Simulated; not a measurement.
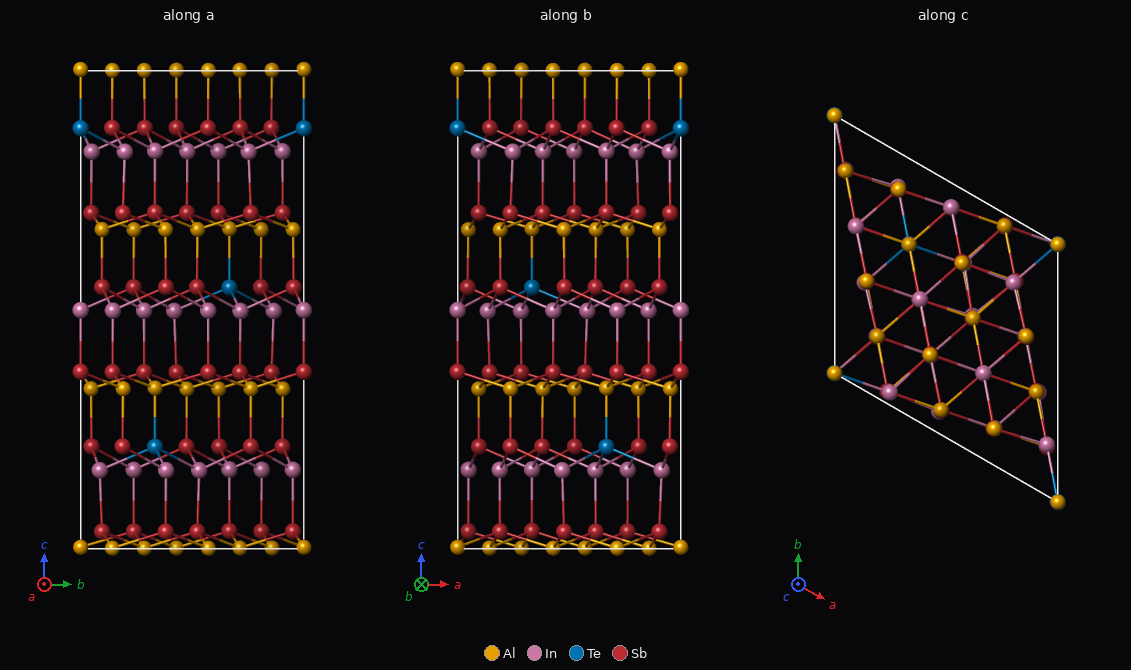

The crystal in a ball-and-stick representation, seen along the a axis, along the b axis and along the c axis. One conventional unit cell is framed, with atoms on its boundary repeated.

Bonding distances used: Al–Sb up to 3.38 Å, Al–Te up to 3.37 Å, In–Sb up to 3.61 Å, In–Te up to 3.64 Å (cut-off distances).

The composition is Al7In7Sb13Te.

What does the coordination shell of Te look like?

Each Te has three In and one Al in a distorted tetrahedral arrangement.

Describe the connectivity.

The bonds build a three-dimensional framework.

Origin of the cell: a structure listed in the Materials Project, repeated into a supercell with a point defect put in. The atoms were relaxed in a fixed cell with DFT PBE, scalar-relativistic, plane waves, PAW.

The PBE relaxation behind this (28 atoms in its input) took 4.8 min of wall time on 4 threads of Intel Xeon Platinum 8259CL (Skylake/Cascade Lake), with a peak memory of 3.5 GiB. The host was shared, and the program was a development build.
